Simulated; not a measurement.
Ga$_{14}$BiAs$_{16}$ (cell with a defect)

```xyz
31
Lattice="-5.7454 5.7454 -5.7454 5.7454 -5.7454 -5.7454 -5.7454 -5.7454 5.7454" Properties=species:S:1:pos:R:3 pbc="T T T"
Ga   -8.6344   -2.8049   -0.0877
Ga   -2.8346   -0.0340   -2.8132
Ga   -5.7535   -2.9581    2.7695
Ga   -2.9751   -2.8684    0.0839
Ga  -11.3977   -0.0433   -0.0917
Ga   -0.0831   -2.8682   -8.5148
Ga   -2.9311   -5.7792   -2.9095
Ga   -0.0525   -5.6910   -5.7985
Ga   -2.8366   -8.5933    0.0822
Ga   -2.8114    0.0254   -8.6781
Ga   -5.8266   -2.8479   -2.9073
Ga   -2.7682   -2.9583   -5.7360
Ga   -5.6906   -5.6911    0.0540
Ga    0.0892   -2.8045   -2.8552
Bi   -5.8148   -0.0980   -5.6746
As   -7.5675   -1.3087   -3.9221
As   -1.4281    1.4260   -7.1640
As   -1.4100   -1.4265   -4.3032
As   -4.1865   -4.4324    1.5669
As   -1.5520   -4.1853   -1.5348
As   -9.8676   -1.3081   -1.6216
As   -4.2095    1.5601   -4.1919
As   -7.1865   -1.4264    1.4112
As   -4.3543   -1.4392   -1.4403
As   -1.4191  -10.0343   -1.4042
As   -7.1365    4.3007   -4.3533
As   -4.3402   -4.2887   -4.3248
As   -7.3108    1.3129   -1.5573
As   -4.3038   -7.1848   -1.3899
As    1.4202   -4.3191   -4.3160
As   -4.1747   -1.5741   -7.3147
```

The SCF solution may not be the lowest one; the program warned that a starting moment wasn't kept; spin-polarised, but the moments vanished.

Theory: DFT PBE, scalar-relativistic, plane waves, PAW.

In a PAW calculation such maps are meaningful between the atoms, not at the nuclei.

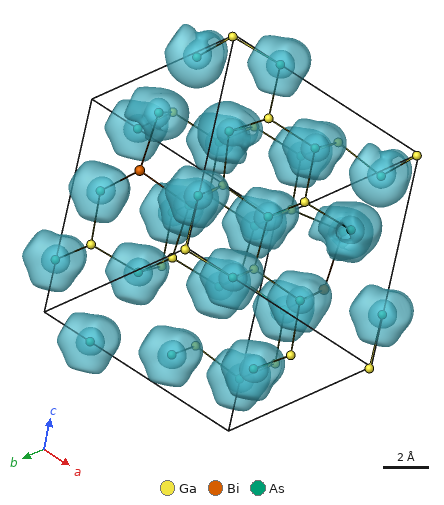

Figure 1. Isosurface of the electron localisation function at 0.55 (cyan), seen at an oblique angle. Core shells and regions of very low density are left out. Sticks mark near contacts.

Q: Identify the bonds, lone pairs and shells in this picture.

A: The ELF exceeds this value in 16 regions on As in which the atom's valence shell and bonds are merged, counted in one cell of 31 atoms. Any copies at cell faces, edges or corners count once. Profiles from the grid: Ga–As (2.46 Å): the ELF is about 0.70 at the midpoint. Bi–As (2.74 Å): the ELF peaks at about 0.70 in the valence shell of As, 1.2 Å from its nucleus, and is about 0.60 at the midpoint.

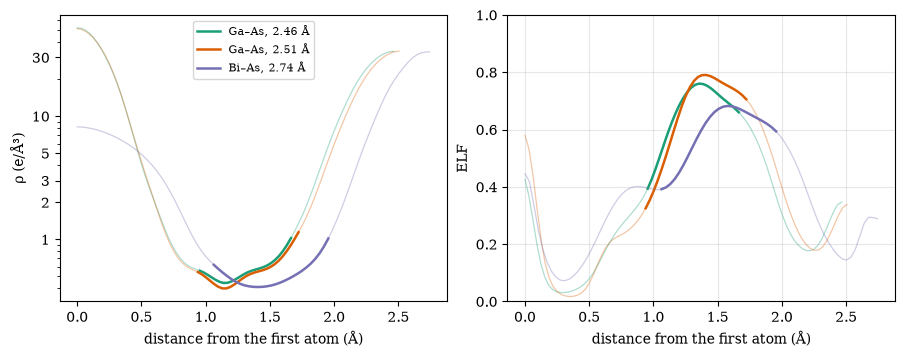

Figure 2. Valence pseudo-density and ELF along straight lines between neighbouring atoms. Thin, pale parts lie inside the atomic spheres.

Q: What can be read from the curves?

A: Ga–As (2.46 Å): ρ at the midpoint is about 0.47 e/Å³; the ELF is about 0.70 at the midpoint.
Ga–As (2.51 Å): ρ at the midpoint is about 0.45 e/Å³; the ELF peaks at about 0.80 between the atoms.
Bi–As (2.74 Å): ρ is about 0.41 e/Å³ halfway; the ELF peaks at about 0.70 in the valence shell of As, 1.2 Å from its nucleus, and is about 0.60 at the midpoint.

The PBE relaxation behind this (31 atoms in its input) took 11 min (wall time) on 8 threads of Arm Neoverse V2, with a peak memory of 8.9 GiB. Command: `dft run input.yaml --threads 8 --pin off --max-ram 22528MiB --backend cpu --events-out ev --progress --plain --runs-dir out`. The host was shared, and the program was a development build.
